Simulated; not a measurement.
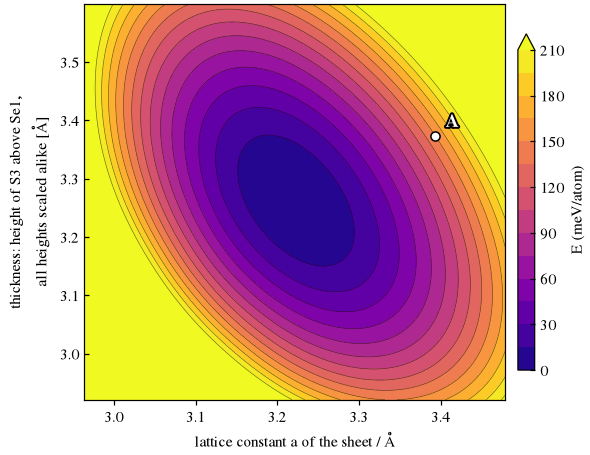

A two-dimensional sheet of WSeS (3 atoms in the cell). The lattice constant and the thickness of a sheet are varied, nothing relaxed. Coordinates scanned: (1) lattice constant a of the sheet (both vectors scaled alike); (2) thickness: height of S3 above Se1, all heights scaled alike. The scan uses a 7 × 7 grid. Points are written as (first, second). All energies are given in meV/atom relative to the lowest grid point. Level of theory: DFT PBE+D3(BJ), scalar-relativistic, plane waves, PAW. Settings: cutoff 420 eV, k-mesh 12×12×1, gaussian smearing 0.02 eV, no spin polarisation.

In the figure: filled contours, one colour for all values above the top of the scale, the point A. Between grid points the surface is interpolated.

### Which way does the force act at A, and how strong is it?

A, at (3.393 Å, 3.373 Å), is not a stationary point. The computed force is 1200 meV/atom for each Å towards smaller values of the first coordinate and 580 meV/atom for each Å towards smaller values of the second coordinate.

Time and hardware: the run behind this (3 atoms in its input) took 12 min of wall time on one thread of Intel Xeon Platinum 8259CL (Skylake/Cascade Lake). The host was shared with other jobs. The program was a development build.
